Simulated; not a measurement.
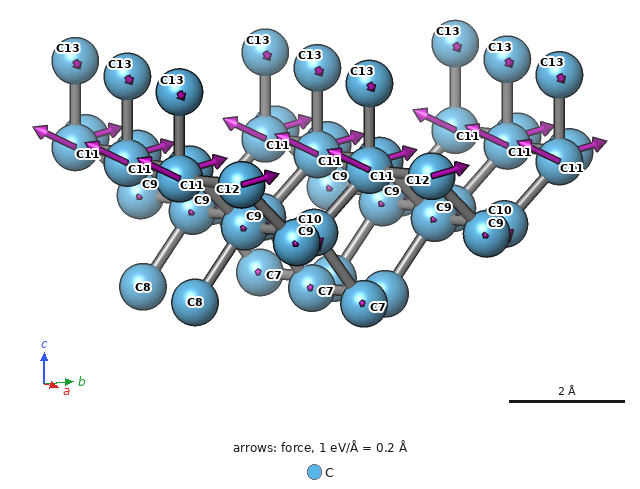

Starting geometry of a slab of composition C (cut from the Fd-3m phase) with the computed forces as purple arrows. Style: ball-and-stick. Shown: the atoms within 5.0 Å of the atom that moves most (axes of the 3 × 2 repeat of the cell, outlined in the plane, without the vacuum), slightly off an axis.

Case: C put at a top C site. The slab is the (1 1 0) face of C with C on it. 6 atoms are held fixed.

All numbers below come from DFT PBEsol, scalar-relativistic, plane waves, PAW.

The input:
```yaml
crystal:
  lattice:
    - [2.5129226041, 0.0, 0.0]
    - [0.0, 3.5538092279, 0.0]
    - [0.0, 0.0, 25.2823065103]
  atoms:
    - { symbol: C, position: [0.5, 0.0, 0.3362035025] }
    - { symbol: C, position: [0.0, 0.25, 0.3362035025] }
    - { symbol: C, position: [0.0, 0.5, 0.3859007602] }
    - { symbol: C, position: [0.5, 0.75, 0.3859007602] }
    - { symbol: C, position: [0.5, 0.0, 0.4355980179] }
    - { symbol: C, position: [0.0, 0.25, 0.4355980179] }
    - { symbol: C, position: [0.0, 0.5012213657, 0.4850750696] }
    - { symbol: C, position: [0.5, 0.7487786343, 0.4850750696] }
    - { symbol: C, position: [0.5, 0.0097937661, 0.5360759102] }
    - { symbol: C, position: [0.0, 0.2402062339, 0.5360759102] }
    - { symbol: C, position: [0.0, 0.52961673, 0.5777788144] }
    - { symbol: C, position: [0.5, 0.72038327, 0.5777788144] }
    - { symbol: C, position: [0.0, 0.52961673, 0.6378999113], spin: 2.0 }
basis:
  ecutwfc: 420
kpoints:
  mp_grid: { grid: [11, 8, 1] }
hamiltonian:
  xc: pbesol
scf:
  occupations: { method: gaussian, width: 0.05 }
output:
  forces: true
  eigenvalues: true
  populations: true
  write_density: true
  write_potential: true
  elf: true
  volumetric_format: npy
magnetization:
  spin_polarized: true
relax:
  adjacent_minimum: "off"
  f_tol: 0.03
  max_steps: 70
  constraints: [{ sites: [0, 1, 2, 3, 4, 5] }]
efield:
  axis: 3
  dipole_correction: true
  ramp_width: 0.04
```

Command:
```bash
dft run input.yaml --threads 1 --pin off --max-ram 2560MiB --backend cpu --events-out ev --progress --plain --runs-dir out
```

Question: What follows when this structure is relaxed?

Answer: It isn't relaxed: the largest force vector, on C11, is 4.52 eV/Å. The final displacements follow the starting forces only in part (cosine between the two patterns 0.43). Over 8 accepted moves (9 points after the start) the energy falls by 0.939 eV per cell of the calculation. The largest force component left free by the constraints goes from 4.1 to 0.0036 eV/Å. The line search rejected the trial step at point 5 of the run, counted from 0. C13 moves most: 0.65 Å at 72° to the normal (−c side). The cell doesn't change. Some distances before and after: C12–C13 2.085 → 1.727 Å, C11–C12 1.428 → 1.572 Å, C11–C13 1.520 → 1.426 Å, C7–C10 1.588 → 1.554 Å. Bond angles that change, for instance: C10–C11–C13 135.7° → 174.5°, C12–C11–C13 90.0° → 70.1°, C12–C11–C12 123.3° → 106.1°. The program noted that the starting moments weren't kept. The run took 14 min on 1 thread of Arm Neoverse V2 (shared host), peak memory 0.7 GiB.

Limits of the set-up: the periodic images lie only 2.5 Å apart, so the values are limited by the cell's size.
